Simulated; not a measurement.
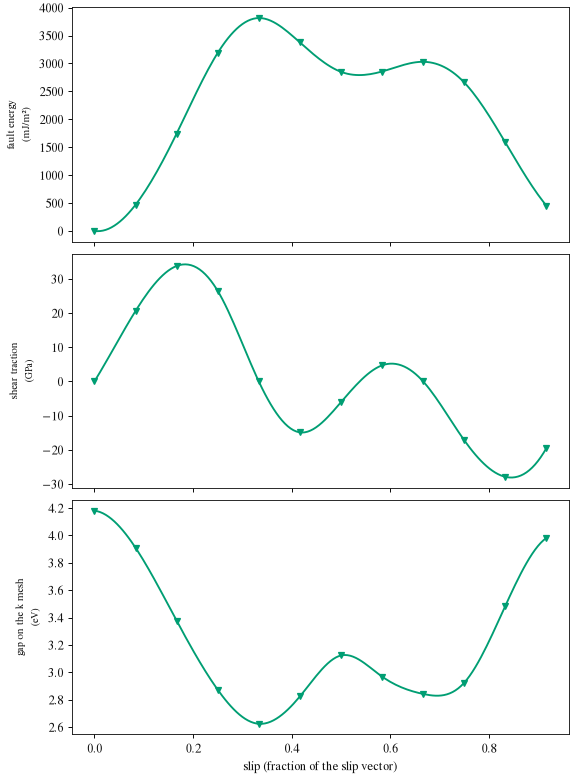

The plot gives the computed fault energy, shear traction and gap on the k mesh against slip for AlN, space group P6_3mc (No. 186).

Starting cell:
```
CELL_PARAMETERS angstrom
-3.11100 0.00000 0.00000
-1.55550 -2.69421 0.00000
0.00000 0.00000 9.95600
ATOMIC_POSITIONS crystal
Al 0.33333 0.33333 0.90375
Al 0.33333 0.33333 0.40375
Al 0.66667 0.66667 0.15375
Al 0.66667 0.66667 0.65375
N 0.33333 0.33333 0.09625
N 0.33333 0.33333 0.59625
N 0.66667 0.66667 0.34625
N 0.66667 0.66667 0.84625
```

How it was computed, with an electronic-structure code: rigid slide of a crystal across a plane by tilting cell vector c, one fault a cell, unrelaxed, by plane-wave density functional theory with PAW datasets, free energies less that of the undisturbed cell; scalar-relativistic. Level: LDA, no spin polarisation.

```tsv
setting	value
wave cutoff	420 eV
k mesh	8×8×3
occupations	Gaussian
smearing width	0.05 eV
k shift	(0, 0, 0) (mesh steps)
start	as given
height of the cut	0 (fraction of cell vector c)
slip vector	(1, 1) (multiples of cell vectors a and b)
```

Q: How high is the barrier to slip, and is there a metastable fault?

A: The highest fault energy among the points, a lower bound to the barrier to rigid slip along this vector, is 3810 mJ/m² at slip 0.333; a local minimum of 2850 mJ/m² at slip 0.5 lies on this line, which needn't make it a metastable fault.

Q: What does the shear traction do across the range?

A: It goes from 0.00 GPa at slip 0.0000 to −19.50 GPa at 0.9167, not monotonically, with a high of 33.77 GPa at 0.1667 and a low of −27.90 GPa at 0.8333.

Caveats: odd k mesh can miss points on the zone edge; reference crystal is not relaxed.

The computed values:

| slip (fraction of the slip vector) | fault energy (mJ/m²) | shear traction (GPa) | gap on the k mesh (eV) |
| --- | --- | --- | --- |
| 0.0000 | 0.0 | 0.00 | 4.180 |
| 0.0833 | 468.3 | 20.60 | 3.910 |
| 0.1667 | 1743.7 | 33.77 | 3.377 |
| 0.2500 | 3188.7 | 26.50 | 2.873 |
| 0.3333 | 3813.6 | 0.01 | 2.624 |
| 0.4167 | 3376.4 | −14.90 | 2.824 |
| 0.5000 | 2850.1 | −6.08 | 3.123 |
| 0.5833 | 2855.7 | 4.70 | 2.969 |
| 0.6667 | 3029.5 | 0.00 | 2.842 |
| 0.7500 | 2659.7 | −17.19 | 2.924 |
| 0.8333 | 1586.7 | −27.90 | 3.484 |
| 0.9167 | 453.5 | −19.50 | 3.981 |

Run times: 12 of the runs behind this (LDA single point; inputs of 8 atoms) took 2.7 to 5.5 s of wall time each (median 4.9 s), on 2 threads of Intel Xeon Platinum 8259CL (Skylake/Cascade Lake). Launch command: `dft run input.yaml --threads 2 --pin off --max-ram 5120MiB --backend cpu --events-out ev --progress --plain --runs-dir out`. The hosts were shared with other jobs. The program was a development build.
